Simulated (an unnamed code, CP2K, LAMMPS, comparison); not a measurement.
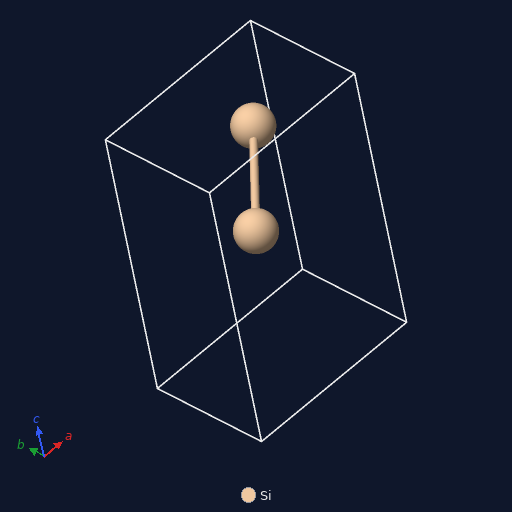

System: Si (diamond cubic), space group Fd-3m (No. 227). The picture shows the cell.

The given structure:
```yaml
crystal:
  lattice:
    - [0.00000, 2.71356, 2.71356]
    - [2.71356, 0.00000, 2.71356]
    - [2.71356, 2.71356, 0.00000]
  atoms:
    - { symbol: Si, position: [0.75000, 0.75000, 0.75000] }
    - { symbol: Si, position: [0.50000, 0.50000, 0.50000] }
```

Calculation (unnamed code): density functional and related methods for the ideal system with static nuclei, beside a published experiment.

| setting | value |
| --- | --- |
| measurement temperature | 300 K |
| method | PBEsol |
| wave cutoff | 420 eV |
| k mesh | 12x12x12 |

The measurement: picosecond acoustics phonon imaging; bulk crystal.

Where a cell is printed it is the start; the values come from the cell relaxed at the level named.

Describe the result: the comparison of calculated and measured values of the elastic constant. The cases: C11; C12; C44.

The mean deviation, computed less measured, is −5.6 GPa and the mean absolute deviation 5.6 GPa; every computed value is too low. The largest miss is that of C11: 156.6 computed against 165.7 GPa measured. The values, computed (measured): C11 156.6 (165.7); C12 62.4 (63.9); C44 73.5 (79.5).

| value | computed elastic constant (GPa) | measured |
| --- | --- | --- |
| C11 | 156.6 | 165.7 |
| C12 | 62.4 | 63.9 |
| C44 | 73.5 | 79.5 |

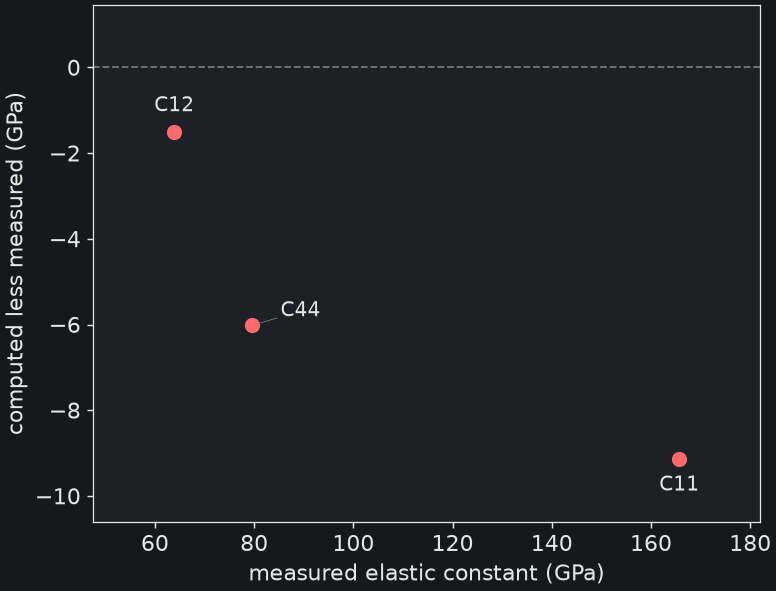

The deviations are plotted against the measured values.

Note: about the measurement of C11: Fit of group-velocity curves to imaging pattern; fast transverse mode not detected; values printed as those used for the overlaid curves, close to literature ultrasonic values; same tensor component in the cubic axes; adiabatic room-temperature value beside the static one, though the printed value is close to the literature ultrasonic one; about the measurement of C12: Fit of group-velocity curves to imaging pattern; fast transverse mode not detected; values printed as those used for the overlaid curves, close to literature ultrasonic values; same tensor component in the cubic axes; adiabatic room-temperature value beside the static one, though the printed value is close to the literature ultrasonic one; about the measurement of C44: Fit of group-velocity curves to imaging pattern; fast transverse mode not detected; values printed as those used for the overlaid curves, close to literature ultrasonic values; same tensor component in the cubic axes; adiabatic room-temperature value beside the static one, though the printed value is close to the literature ultrasonic one.

Notes kept with the whole set of runs made for this paper; some concern runs or levels that aren't shown here:
- Warning in the output of PBE, cutoff lowered to 240 eV elastic on 10×10×10: Warning: basis.ecutwfc = 240 eV is below the records' recommended 420 eV, and the density's cutoff is lower with it unless basis.ecutrho_ratio is high enough to keep the records' density cutoff: compare with a run at a higher cutoff
- Levels with a program named in square brackets are cheap methods (force fields, semi-empirical and tight-binding models, small bases), run as shipped; force fields were fitted by their makers to measured properties of such substances, so their agreement is no prediction.
- Some levels began from another cell of the same structure; their results are brought to the same axes.
- The levels marked 'coarse k mesh' or 'cutoff lowered' are unconverged on purpose, to show what the saving costs.
- The runs used are flagged as follows: the cutoff lies below the one recommended for the datasets (PBE, cutoff lowered to 240 eV elastic on 10×10×10).
- A check of the database entry that serves as start cell says: about 0.1 % short. It is no reference to that extent; relaxed levels don't depend on it.

Run times: PBE single point in the unnamed code (6 runs), 0.91 to 1.2 s each on 2 threads; PBE cell relaxation in the unnamed code (3 runs), 0.91 to 1.9 s each on one thread; PBEsol cell relaxation in the unnamed code, 1.7 s on 2 threads; PBE+D3(BJ) cell relaxation in the unnamed code, 5.5 s on one thread; PBE elastic-constant run in the unnamed code (3 runs), 4.8 to 30 s each on one thread; PBEsol elastic-constant run in the unnamed code, 64 s on one thread. This isn't a like-for-like benchmark. Some hosts were shared with other jobs. The unnamed code was a development build.
